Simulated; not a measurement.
Al18N17O (cell with a defect)

Input

```
crystal:
  lattice:
    - [-4.6706711528, -2.6966132474, -4.9836450158]
    - [0.0, 5.3932264948, -4.9836450158]
    - [4.6706711528, -2.6966132474, -4.9836450158]
  atoms:
    - { symbol: Al, position: [0.2781038139, 0.9447704806, 0.2781038139], spin: 0.2 }
    - { symbol: Al, position: [0.2781038139, 0.2781038139, 0.9447704806] }
    - { symbol: Al, position: [0.9447704806, 0.9447704806, 0.6114371472] }
    - { symbol: Al, position: [0.2781038139, 0.6114371472, 0.6114371472] }
    - { symbol: Al, position: [0.9447704806, 0.2781038139, 0.2781038139] }
    - { symbol: Al, position: [0.6114371472, 0.9447704806, 0.9447704806] }
    - { symbol: Al, position: [0.9447704806, 0.6114371472, 0.9447704806] }
    - { symbol: Al, position: [0.6114371472, 0.2781038139, 0.6114371472] }
    - { symbol: Al, position: [0.6114371472, 0.6114371472, 0.2781038139] }
    - { symbol: Al, position: [0.2225482584, 0.889214925, 0.889214925], spin: 0.2 }
    - { symbol: Al, position: [0.2225482584, 0.2225482584, 0.5558815917] }
    - { symbol: Al, position: [0.889214925, 0.889214925, 0.2225482584], spin: 0.2 }
    - { symbol: Al, position: [0.2225482584, 0.5558815917, 0.2225482584], spin: 0.2 }
    - { symbol: Al, position: [0.889214925, 0.2225482584, 0.889214925] }
    - { symbol: Al, position: [0.5558815917, 0.889214925, 0.5558815917] }
    - { symbol: Al, position: [0.889214925, 0.5558815917, 0.5558815917] }
    - { symbol: Al, position: [0.5558815917, 0.2225482584, 0.2225482584] }
    - { symbol: Al, position: [0.5558815917, 0.5558815917, 0.889214925] }
    - { symbol: O, position: [0.150785075, 0.8174517416, 0.150785075], spin: 0.2 }
    - { symbol: "N", position: [0.150785075, 0.150785075, 0.8174517416] }
    - { symbol: "N", position: [0.8174517416, 0.8174517416, 0.4841184083] }
    - { symbol: "N", position: [0.150785075, 0.4841184083, 0.4841184083] }
    - { symbol: "N", position: [0.8174517416, 0.150785075, 0.150785075] }
    - { symbol: "N", position: [0.4841184083, 0.8174517416, 0.8174517416] }
    - { symbol: "N", position: [0.8174517416, 0.4841184083, 0.8174517416] }
    - { symbol: "N", position: [0.4841184083, 0.150785075, 0.4841184083] }
    - { symbol: "N", position: [0.4841184083, 0.4841184083, 0.150785075] }
    - { symbol: "N", position: [0.4285628528, 0.0952295194, 0.0952295194] }
    - { symbol: "N", position: [0.4285628528, 0.4285628528, 0.7618961861] }
    - { symbol: "N", position: [0.0952295194, 0.0952295194, 0.4285628528] }
    - { symbol: "N", position: [0.4285628528, 0.7618961861, 0.4285628528] }
    - { symbol: "N", position: [0.0952295194, 0.4285628528, 0.0952295194] }
    - { symbol: "N", position: [0.7618961861, 0.0952295194, 0.7618961861] }
    - { symbol: "N", position: [0.0952295194, 0.7618961861, 0.7618961861] }
    - { symbol: "N", position: [0.7618961861, 0.4285628528, 0.4285628528] }
    - { symbol: "N", position: [0.7618961861, 0.7618961861, 0.0952295194] }
  host:
    lattice:
      - [3.1137807686, 0.0, 0.0]
      - [-1.5568903843, 2.6966132474, 0.0]
      - [0.0, 0.0, 4.9836450158]
    atoms:
      - { symbol: Al, position: [0.6666666667, 0.3333333333, 0.4990218916] }
      - { symbol: Al, position: [0.3333333333, 0.6666666667, 0.9990218916] }
      - { symbol: "N", position: [0.6666666667, 0.3333333333, 0.8809781084] }
      - { symbol: "N", position: [0.3333333333, 0.6666666667, 0.3809781084] }
basis:
  ecutwfc: 420
  xc_grid: 2
kpoints:
  mp_grid: { grid: [2, 2, 2], shift: [0.5, 0.5, 0.5] }
hamiltonian:
  xc: pbesol
scf:
  occupations: { method: gaussian, width: 0.02 }
  lower_state_search: "off"
output:
  forces: true
  stress: false
  eigenvalues: true
  populations: true
  charged_corrections:
    defect_position: [0.15078507, 0.81745174, 0.15078507]
    epsilon: [[8.2039, 0.0, 0.0], [0.0, 8.2039, 0.0], [0.0, 0.0, 9.7608]]
  write_density: true
  write_potential: true
  elf: true
  volumetric_format: npy
magnetization:
  spin_polarized: true
relax:
  adjacent_minimum: "off"
  f_tol: 0.03
  max_steps: 40
```

Run with:

```sh
dft run input.yaml --threads 8 --pin off --max-ram 16384MiB --backend cpu --events-out ev --progress --plain --runs-dir out
```

The fields are those of the run's last geometry, not of the input's.

Spin-polarised.

All numbers below come from DFT PBEsol, scalar-relativistic, plane waves, PAW.

In a PAW calculation such maps are meaningful between the atoms, not at the nuclei.

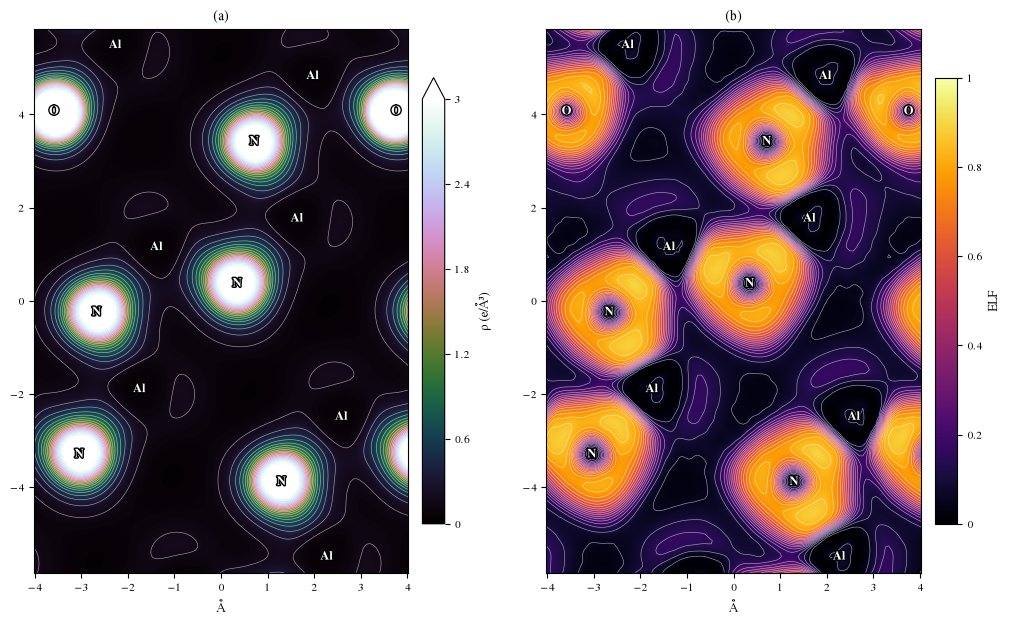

Figure 1. (a) valence charge density (pseudo); (b) ELF on the (11̄0) plane of the calculation cell.

### Interpret the plot.

The plane passes through Al, O and N nuclei.
Al–N (1.88 Å): the density is about 0.7 e/Å³ at the midpoint; the ELF peaks at about 0.90 between the atoms.
Al–O (1.94 Å): ρ at the midpoint is about 0.54 e/Å³; the ELF peaks at about 0.85 in the valence shell of O, 0.7 Å from its nucleus, and is about 0.80 at the midpoint.
Between the atoms the lowest density in this plane is 0.04 e/Å³.

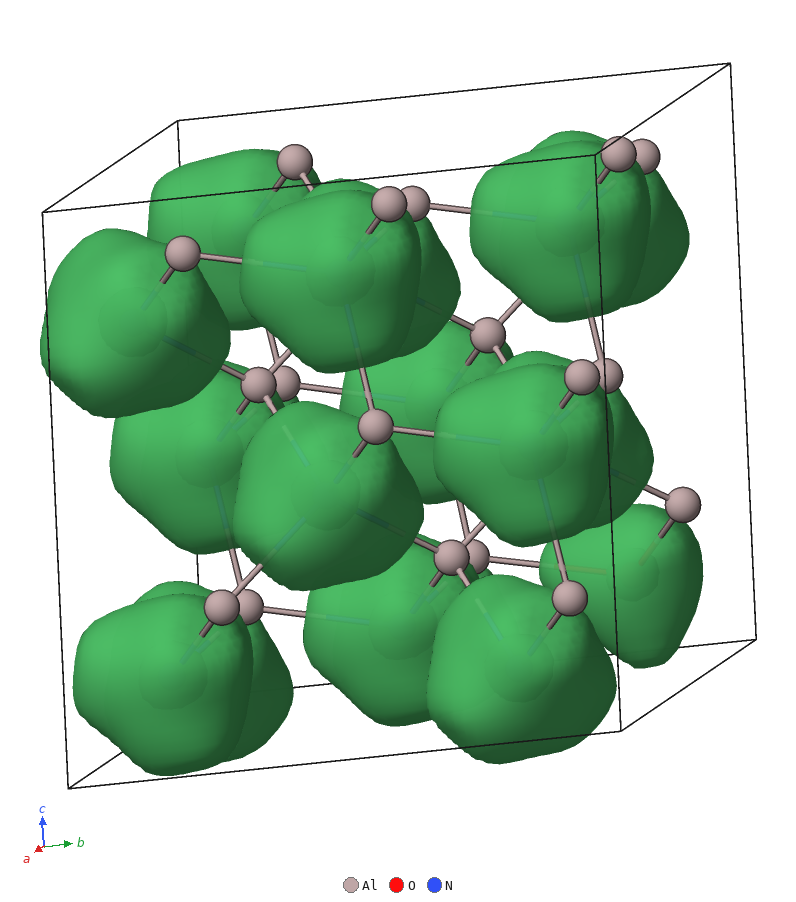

Figure 2. Isosurface of the ELF at 0.65 (green), seen slightly off an axis. Only the valence region is drawn (cores and ρ < 0.01 e/Å³ removed). Sticks mark near contacts.

### What do the ELF domains correspond to?

The surface consists of 17 regions on N in which the atom's valence shell and bonds are merged and one region on O in which the atom's valence shell and bonds are merged, counted in one cell of 36 atoms. Regions shared between cells count once.

### Does the calculation give a band gap?

It has no gap at the Fermi level in this calculation.

The PBEsol relaxation behind this (36 atoms in its input) took 26 s (wall time) on 8 threads of Arm Neoverse V1, with a peak memory of 1.1 GiB. The machine was shared with other jobs. The program was a development build.
